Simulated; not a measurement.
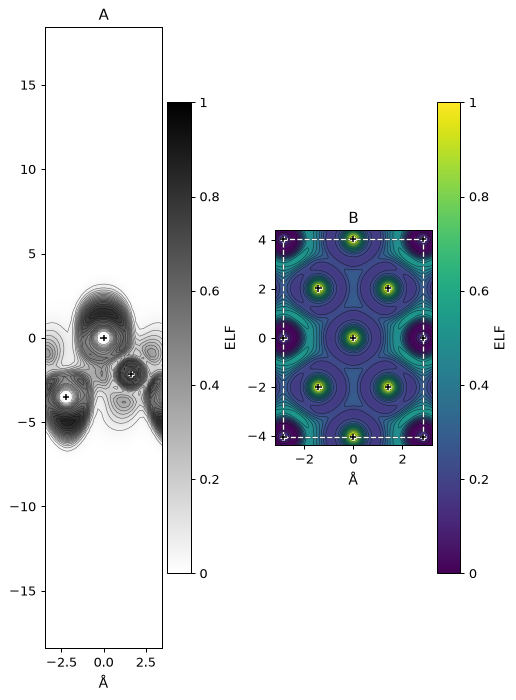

The electron localisation function of 2 systems, each on a plane through atoms (crosses mark nuclei in the plane).

All numbers below come from DFT LDA, scalar-relativistic, plane waves, PAW.

System 1: Te2Mo, the (010) plane of the conventional cell. Space group P2₁/m; a structure from a database of computed crystals, not necessarily the ambient phase; computed without spin polarisation.

```cif
data_structure
_symmetry_space_group_name_H-M 'P 1'
_symmetry_Int_Tables_number 1
_cell_length_a 6.2772
_cell_length_b 3.3497
_cell_length_c 36.1379
_cell_angle_alpha 90.000
_cell_angle_beta 90.007
_cell_angle_gamma 90.000
_cell_volume 759.86
loop_
_atom_site_label
_atom_site_type_symbol
_atom_site_fract_x
_atom_site_fract_y
_atom_site_fract_z
_atom_site_occupancy
Te1 Te 0.07733 0.75000 0.44342 1
Te2 Te 0.92267 0.25000 0.55658 1
Te3 Te 0.56766 0.25000 0.45920 1
Te4 Te 0.43234 0.75000 0.54080 1
Mo1 Mo 0.81752 0.75000 0.50232 1
Mo2 Mo 0.18248 0.25000 0.49768 1
```

System 2: AlCu3, the (110) plane of the conventional cell. Space group Fm-3m; a structure from a database of computed crystals, not necessarily the ambient phase; computed without spin polarisation.

```
Al Cu
1.0
     5.69914    0.00000    0.00000
     0.00000    5.69914    0.00000
     0.00000    0.00000    5.69914
Al Cu
4 12
Direct
  0.00000 0.00000 0.00000
  0.50000 0.50000 0.00000
  0.50000 0.00000 0.50000
  0.00000 0.50000 0.50000
  0.50000 0.00000 0.00000
  0.00000 0.50000 0.00000
  0.00000 0.00000 0.50000
  0.50000 0.50000 0.50000
  0.25000 0.25000 0.25000
  0.75000 0.75000 0.25000
  0.75000 0.25000 0.75000
  0.25000 0.75000 0.75000
  0.75000 0.25000 0.25000
  0.25000 0.75000 0.25000
  0.25000 0.25000 0.75000
  0.75000 0.75000 0.75000
```

> Which map belongs to which system?

Panel A is system 1, Te2Mo: the plane holds Te and Mo. Te–Mo (2.68 Å): the ELF is about 0.45 at the midpoint. Panel B is system 2, AlCu3: the plane holds Al and Cu. Al–Cu (2.47 Å): the ELF is about 0.40 at the midpoint.

Wall time of the runs: LDA cell relaxation (4 atoms), 9.7 s on 2 threads of Intel Xeon 6975P-C (Granite Rapids); LDA single point (6 atoms), 2.6 min on one thread of Intel Xeon Platinum 8488C (Sapphire Rapids). Launch command of the longer: `dft run input.yaml --threads 1 --pin off --max-ram 2560MiB --backend cpu --events-out ev --progress --plain --runs-dir out`. The times give a sense of scale, and aren't a controlled comparison. The hosts were shared, so the times are rough. The program was a development build.
